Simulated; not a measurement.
# Energy of ZnSe along a strain of the cell

System: ZnSe (2 atoms in the cell).
Method: DFT PBE, scalar-relativistic, plane waves, PAW, no spin polarisation.

The 5 runs differ only in the geometry, by a strain of the cell at fixed fractional positions. Against run 3, the strain is εxx = η and εyy = η. The structure derives from an entry of the Crystallography Open Database.

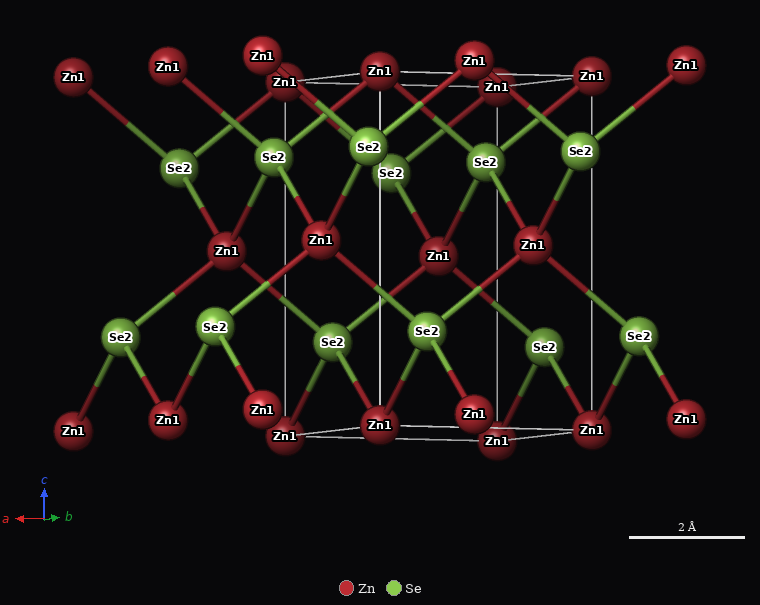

Figure 1. The structure of run 3 (ball-and-stick view of the cell 2 times as large as that of the calculation, set on its symmetry axes, repeated 2 × 2 × 1, seen at an oblique angle; atoms are numbered from 1 in the order of the input). An atom can appear more than once, as a periodic image.

**Input of run 3**
```yaml
crystal:
  lattice:
    - [0.0, 2.8659201403, 3.0951937515]
    - [2.8659201403, 0.0, 3.0951937515]
    - [2.8659201403, 2.8659201403, 0.0]
  atoms:
    - { symbol: Zn, position: [0.0, 0.0, 0.0] }
    - { symbol: Se, position: [0.75, 0.75, 0.75] }
basis:
  ecutwfc: 420
kpoints:
  mp_grid: { grid: [8, 8, 8] }
hamiltonian:
  xc: pbe
scf:
  occupations: { method: gaussian, width: 0.05 }
output:
  forces: true
  stress: true
  eigenvalues: true
```

Command:
```bash
dft run input.yaml --threads 2 --pin off --max-ram 5120MiB --backend cpu --events-out ev --progress --plain --runs-dir out
```

Run 4 differs from it as follows:
```diff
-    - [0.0, 2.8659201403, 3.0951937515]
-    - [2.8659201403, 0.0, 3.0951937515]
-    - [2.8659201403, 2.8659201403, 0.0]
+    - [0.0, 2.9805569459, 3.0951937515]
+    - [2.9805569459, 0.0, 3.0951937515]
+    - [2.9805569459, 2.9805569459, 0.0]
```

**Results, with one run withheld**

```tsv
run	strain parameter η (%)	free energy per atom, from the lowest run given (meV)	pressure (GPa)	gap on the mesh (eV)
1	−8.0000	56.37	5.72	1.11
2	−4.0000	0.00	0.08	0.93
3	0.0000	7.75	−3.71	0.74
4	4.0000	?	?	?
5	8.0000	154.90	−7.71	0.35
```

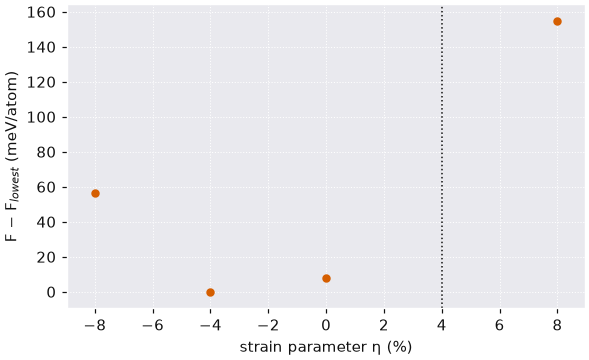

Figure 2. Free energy per atom of the runs given; the dotted line marks run 4.

Fit the runs given and predict run 4.

A quadratic polynomial in the coordinate, fitted to the 4 runs given, misses them by at most 4.42 meV per atom. With x = η + 1.0000, it reads F = −0.28499 + 3.151 x + 1.5726 x² (meV per atom). At run 4 it gives 54.79 meV per atom, and the run itself gives 63.54. The fit has its minimum at η = −2.0018 %. The fit misses that run by 8.75 meV per atom. The gap on the mesh goes, without turning, from 1.11 eV in run 1 to 0.35 eV in run 5; run 4 has 0.54 eV. These are gaps of this functional on this mesh, which can miss the band edges; they aren't the measured gap.

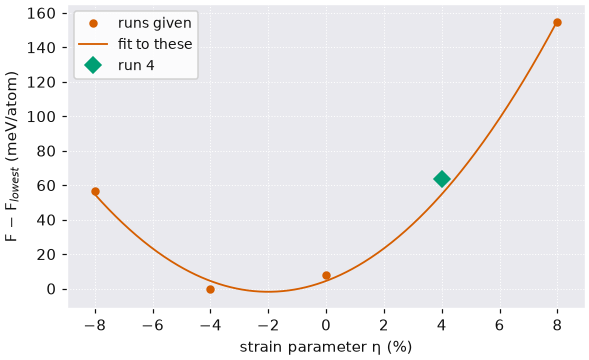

Figure 3. The fit and the withheld run.

**Output, shortened to warnings, some set-up lines, iterations and results (run 4)**
```
Basis set: ecut = 420 eV, 1063 PW (Γ), exchange–correlation on 60×60×60 points (8 copies of the dense FFT grid, shifted against one another)
Symmetry: 8 space group operations
k-points: 59 of 512 (time reversal used)
Initial density: superposition of atomic densities (neutral atoms: chi_scale 0, normalization atom), corrected by the library's trained network
[...]
SCF iter   1: F=—  HF=-8789.355524 eV  |F-HF|=—  |Δ(HF+E_count)|=         —  Δρ=1.04e-3  dr2=1.11e-3  ethr=1.77e-3  ⟨swp⟩=5.6  Hψ=5280  notcnv=0
SCF iter   2: F=—  HF=-8789.355160 eV  |F-HF|=—  |Δ(HF+E_count)|=   3.64e-4  Δρ=4.59e-4  dr2=7.34e-5  ethr=3.97e-6  ⟨swp⟩=2.0  Hψ=2034  notcnv=0
SCF iter   3: F=—  HF=-8789.355218 eV  |F-HF|=—  |Δ(HF+E_count)|=   5.82e-5  Δρ=1.73e-4  dr2=1.63e-5  ethr=2.62e-7  ⟨swp⟩=2.7  Hψ=1886  notcnv=0
SCF iter   4: F=—  HF=-8789.355238 eV  |F-HF|=—  |Δ(HF+E_count)|=   2.03e-5  Δρ=8.88e-5  dr2=3.43e-6  ethr=5.84e-8  ⟨swp⟩=2.0  Hψ=1543  notcnv=0
SCF iter   5: F=—  HF=-8789.355249 eV  |F-HF|=—  |Δ(HF+E_count)|=   1.09e-5  Δρ=2.33e-5  dr2=2.53e-7  ethr=1.23e-8  ⟨swp⟩=2.0  Hψ=1593  notcnv=0
SCF iter   6: F=-8789.355251 eV  HF=-8789.355251 eV  |F-HF|=4.97e-8  |Δ(HF+E_count)|=   1.23e-6  Δρ=4.09e-6  dr2=9.71e-9  ethr=3.57e-10  ⟨swp⟩=5.4  Hψ=4818  notcnv=0
SCF 1 converged in 6 iterations: F = -8789.355251 eV  dr2 = 9.71e-9
SCF converged after 6 iterations
Free energy (F): -8789.355251 eV
Harris-Foulkes:  -8789.355251 eV  (|F-HF|=4.97e-8)
Internal energy: -8789.355251 eV  (E = F + TS)
E sigma→0 (E₀):  -8789.355251 eV
Fermi energy:    4.760434 eV
--- Per-component energies (eV) ---
  E_band       = -434.789901
  E_kinetic    = 246.209965
  E_local      = -4667.856386  (includes V_loc(G=0)·N_el)
  E_nonlocal   = 20.087574
  E_hartree    = 2147.909984
  E_xc         = -239.056779
  E_vxc        = -146.992991  (∫ρ·V_xc dr)
  E_paw        = -3741.486547  (= ΣΔE_a)
  E_vpaw       = -182.056673  (= ΣTr[D̂ρ^β])
  E_aug_tail   = -0.000979  (compensation charges beyond the density's cutoff)
  E_ewald      = -2555.162082
  E_smearing   = -0.000000  (= −TS)
  E_closure    = 0.000000  (closes the sum)
  Σ components = -8789.355251   (vs F -8789.355251, Δ=0.00e0)
--- Forces (eV/Å), atoms counted from 1 ---
  atom   1  Zn    -0.00000000     0.00000000     0.00000000
  atom   2  Se     0.00000000    -0.00000000     0.00000000
  max |Σ_I F_I| component: 1.39e-16 eV/Å
--- Stress (GPa, compression-positive) ---
       -5.712193       0.000000       0.000000
        0.000000      -5.712193       0.000000
        0.000000       0.000000      -7.099144
  P = ⅓ Tr σ = -6.1745 GPa (-61.745 kbar)
```

Timing: 5 timed runs behind this (PBE single point; inputs of 2 atoms) took 1.4 to 2.5 s of wall time each (median 2.3 s), on 2 threads of Arm Neoverse V2. The hosts were shared with other jobs. The program was a development build.
